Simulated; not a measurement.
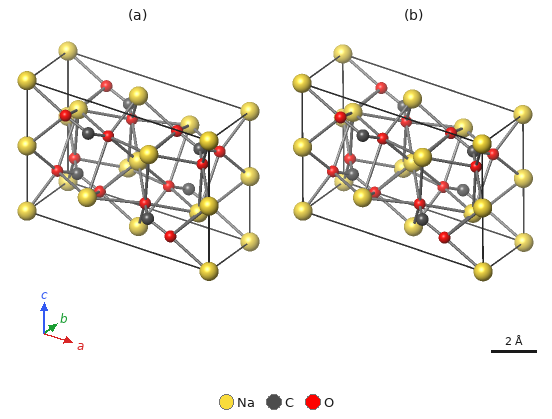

The structure of a crystal of Na2CO3 (built on the database structure type) before (left) and after (right) a relaxation, at one scale.

A ball-and-stick model of the conventional cell (2 times the calculation's cell), seen slightly off an axis. Lengths and directions refer to the drawn axes.

These are results of DFT, r2SCAN+rVV10, plane waves, PAW, not measurements. (plane-wave cutoff 500 eV; k-point mesh 6 × 6 × 4; occupations fermi dirac; smearing width 0.03 eV; no spin polarisation; cell and atoms relaxed; force threshold 0.01 eV/Å; at most 120 steps)

> What changed between the two?

The largest moves relative to the cell, 0.030 Å, are those of Na atoms. Largest moves by element: Na 0.030 Å, O 0.024 Å, C 0.002 Å. The drawn cell changes as follows: a 8.843 → 8.762 Å (−0.9 %), b 5.284 → 5.264 Å (−0.4 %), c 6.019 → 5.892 Å (−2.1 %), β 102.8° → 103.6°; the volume changes by −3.7 %. Among the contacts that change: Na–O 2.881 → 2.779 Å, Na–Na 3.009 → 2.946 Å, Na–O 2.553 → 2.494 Å, Na–Na 3.222 → 3.176 Å. The space group stays C2/m (No. 12). After 5 accepted moves (7 points after the start) the energy has fallen by 2.5 meV per atom. Largest force component: 0.17 eV/Å at the start, 0.0075 eV/Å at the end. Pressure: −2.19 GPa at the start and 0.01 GPa at the end. The line search rejected the trial step at point 3 of the run, counted from 0. The SCF was repeated once at an unchanged geometry on a basis and grid sized afresh for the cell, which shifted the energy by 0.2 meV per atom at most.

The r2SCAN+rVV10 relaxation behind this (12 atoms in its input) took 90 s of wall time on 4 threads of Arm Neoverse V1, with a peak memory of 1.1 GiB. The command was `dft run input.yaml --threads 4 --pin off --max-ram 4608MiB --backend cpu --events-out ev --progress --plain --runs-dir out`. The host was shared, so the time is rough. The program was a development build.
